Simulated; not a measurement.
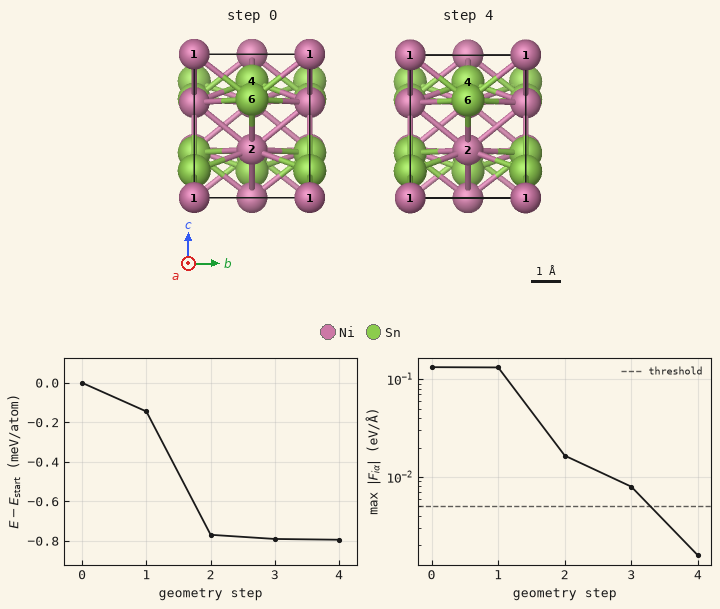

First and last geometry of a relaxation of solid Ni$_{3}$Sn$_{4}$ (set up in C2/m), with the history of the run. A ball-and-stick model of the conventional cell (2 times the calculation's cell), seen along the a axis. Lengths and directions refer to the drawn axes.

All numbers below come from an electronic-structure code, DFT r2SCAN, scalar-relativistic, plane waves, PAW.

Input file:
```yaml
crystal:
  lattice:
    - [6.107, -2.03, 0.0]
    - [6.107, 2.03, 0.0]
    - [-1.35078, 0.0, 5.04117]
  atoms:
    - { symbol: Ni, position: [0.0, 0.0, 0.0] }
    - { symbol: Ni, position: [0.2147, 0.2147, 0.3369] }
    - { symbol: Ni, position: [0.7853, 0.7853, 0.6631] }
    - { symbol: Sn, position: [0.1718, 0.1718, 0.8123] }
    - { symbol: Sn, position: [0.8282, 0.8282, 0.1877] }
    - { symbol: Sn, position: [0.4286, 0.4286, 0.6864] }
    - { symbol: Sn, position: [0.5714, 0.5714, 0.3136] }
basis:
  ecutwfc: 500
kpoints:
  mp_grid: { grid: [10, 10, 8] }
hamiltonian:
  xc: r2scan
scf:
  occupations: { method: gaussian, width: 0.1 }
output:
  forces: true
  stress: true
  eigenvalues: true
  write_density: true
  write_potential: true
  elf: true
  volumetric_format: npy
relax:
  adjacent_minimum: "off"
  f_tol: 0.005
  max_steps: 80
  cell: { stress_tol: 0.05 }
```

Run as
```bash
dft run input.yaml --threads 2 --pin off --max-ram 5120MiB --backend cpu --events-out ev --progress --plain --runs-dir out
```

**What do the curves and the structures tell?**

The energy falls by 0.8 meV per atom in 4 geometry steps. Largest force component: 0.13 eV/Å at the start, 0.0016 eV/Å at the end. Pressure: −0.85 GPa at the start and 0.00 GPa at the end. The largest moves relative to the cell, 0.015 Å, are those of Sn6 and Sn7. Sn7 goes along [3 0 1]. Largest moves by element: Sn 0.015 Å, Ni 0.010 Å. Cell: a 12.214 → 12.181 Å (−0.3 %), b 4.060 → 4.059 Å (0.0 %), c 5.219 → 5.202 Å (−0.3 %), β 105.0° → 105.1°. Volume −0.7 %. Among the contacts that change: Ni2–Sn6 2.772 → 2.744 Å, Ni2–Sn4 2.651 → 2.635 Å, Sn6–Sn7 2.930 → 2.944 Å, Ni2–Sn5 2.685 → 2.673 Å. The space group stays C2/m (No. 12).

```csv
step,"E − E(0), meV/atom","largest force component, eV/Å","pressure, GPa","volume, Å³/atom"
0,0.00,0.1329,-0.85,17.856
1,-0.14,0.1321,0.35,17.706
2,-0.77,0.0165,0.04,17.728
3,-0.79,0.0080,0.00,17.734
4,-0.79,0.0016,0.00,17.734
```
